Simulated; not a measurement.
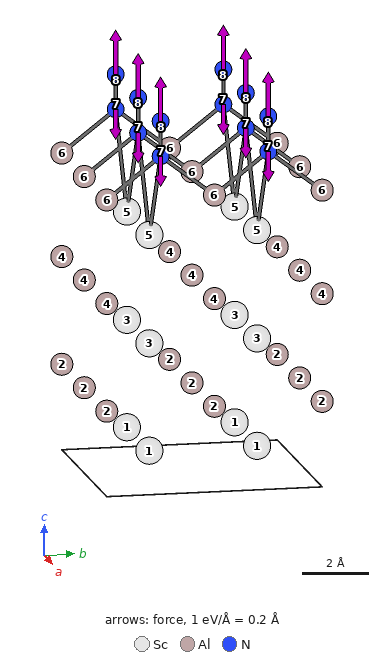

Starting geometry of a slab of composition Sc3Al3N2 (cut from the Pm-3m phase) with the computed forces as purple arrows. The picture is a ball-and-stick view of the 2 × 2 repeat of the cell, outlined in the plane, without the vacuum, seen slightly off an axis.

Case: N2 put at a bridge Al-Al site. The slab is the (1 0 0) face of ScAl with N2 on it. 3 atoms are held fixed.

All numbers below come from an electronic-structure code, DFT PBE, scalar-relativistic, plane waves, PAW. (plane-wave cutoff 420 eV; k-point mesh 9 × 9 × 1; occupations gaussian; smearing width 0.1 eV; no spin polarisation; dipole correction; atoms relaxed in a fixed cell; force threshold 0.03 eV/Å; at most 70 steps)

### Is this structure relaxed? If not, where do the atoms go?

It isn't relaxed: the largest force vector, on N8, is 7.08 eV/Å. The final displacements have little in common with the starting forces (cosine between the two patterns 0.18). The largest moves, 2.98 Å, are those of N7 and N8. N8 goes along the normal (+c). Largest moves by element: N 2.98 Å, Al 0.01 Å, Sc 0.01 Å. The lattice vectors keep their values. Near-neighbour distances that change, for instance: Sc5–N7 3.311 → 6.060 Å, Al6–N7 2.132 → 4.592 Å. Bonds break: Al6–N7 (2.13 → 4.59 Å). After 16 geometry steps the energy has fallen by 1.491 eV per cell of the calculation. Largest force component: 7.1 eV/Å at the start, 0.0015 eV/Å at the end. The run took 4.3 min on 1 thread of Intel(R) Xeon(R) 6975P-C (Granite Rapids) (shared host), peak memory 0.62 GiB.

Limits of the set-up: the periodic images lie only 3.4 Å apart, so the values are limited by the cell's size.
